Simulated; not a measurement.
Consider Nb.

```yaml
crystal:
  lattice:
    - [3.22112, 0.00000, 0.00000]
    - [0.00000, 3.22112, 0.00000]
    - [0.00000, 0.00000, 3.22112]
  atoms:
    - { symbol: Nb, position: [0.00000, 0.00000, 0.00000] }
    - { symbol: Nb, position: [0.50000, 0.50000, 0.50000] }
```

Space group Im-3m; computed pressure about 10 GPa in this cell.

All numbers below come from an electronic-structure code, Kohn-Sham DFT of a periodic cell, PBEsol, built-in PAW.

Q: What can the converged valence pseudo-density and electron localisation function tell about the bonding?

A: Nb–Nb (2.79 Å): the density is about 0.32 e/Å³ at the midpoint; the ELF is about 0.25 at the midpoint: no localised pair shows between them.

Q: Does the calculation make it a metal, or give it a gap?

A: It has no gap at the Fermi level in this calculation.

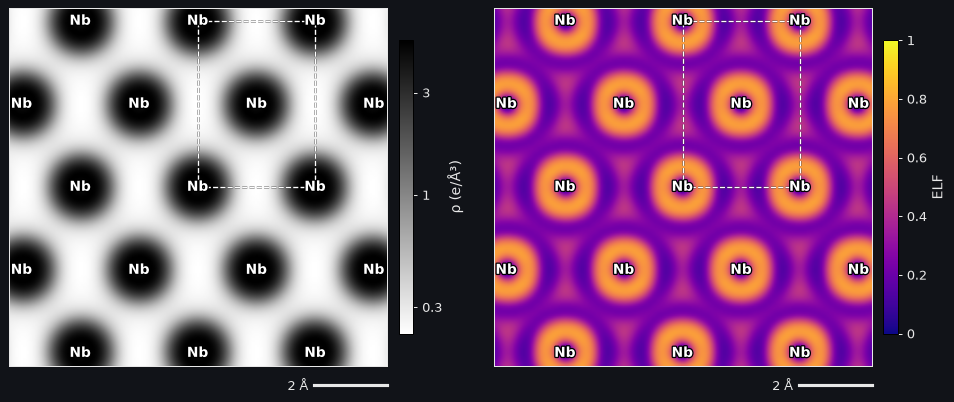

Computed valence pseudo-density and electron localisation function on the (101̄) plane of the conventional cell, in this order. 

Core electrons are frozen (PAW), and the valence fields are smoothed inside the atomic spheres.

The PBEsol cell relaxation behind this took 3.8 s (wall time) on 2 threads of Arm Neoverse N1, with a peak memory of 0.27 GiB. Launch command: `dft run input.yaml --threads 2 --pin off --max-ram 5632MiB --backend cpu --events-out ev --progress --plain --runs-dir out`. The host was shared, and the program was a development build.
